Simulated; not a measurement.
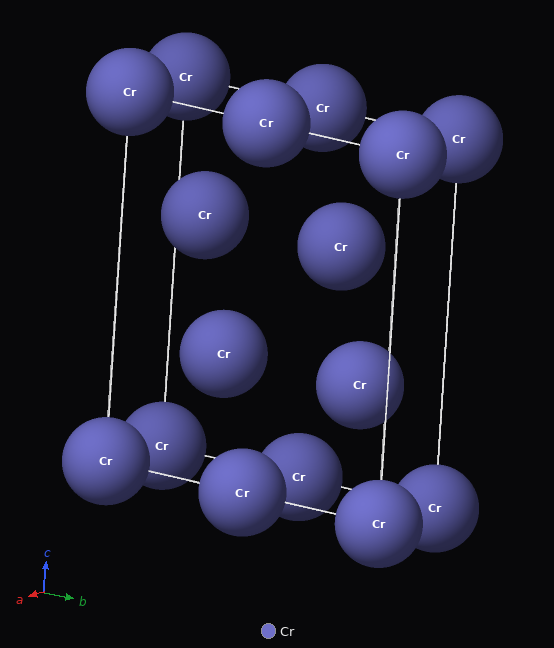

Structure drawing (spheres-only), viewed slightly off an axis. Atoms at the boundary of the unit cell (the box) are drawn once for each face, edge or corner they touch.

Question: How many atoms make up the cell?

Answer: 6 (chromium), counting shared atoms by their share.

Question: What pseudo-symmetry does the cell have?

Answer: Strictly the space group is C2/m (No. 12, within 0.01 Å). It is a distorted form of a body-centred cubic structure, space group Im-3m (No. 229) within 0.45 Å: body-centred cubic (W type).

Provenance: a structure based on an entry of the Crystallography Open Database. It was relaxed with DFT PBE, scalar-relativistic, plane waves, PAW under a constraint or pressure on the cell, so some stress remains.

At this level of theory the cell isn't at rest (stretched, at -12 GPa), so its distances can differ from those at equilibrium, the more so the softer the solid.

Cost: the PBE cell relaxation behind this (6 atoms in its input) took 32 s of wall time on 8 threads of Intel Xeon 6975P-C (Granite Rapids), with a peak memory of 1.3 GiB. The host was shared, and the program was a development build.
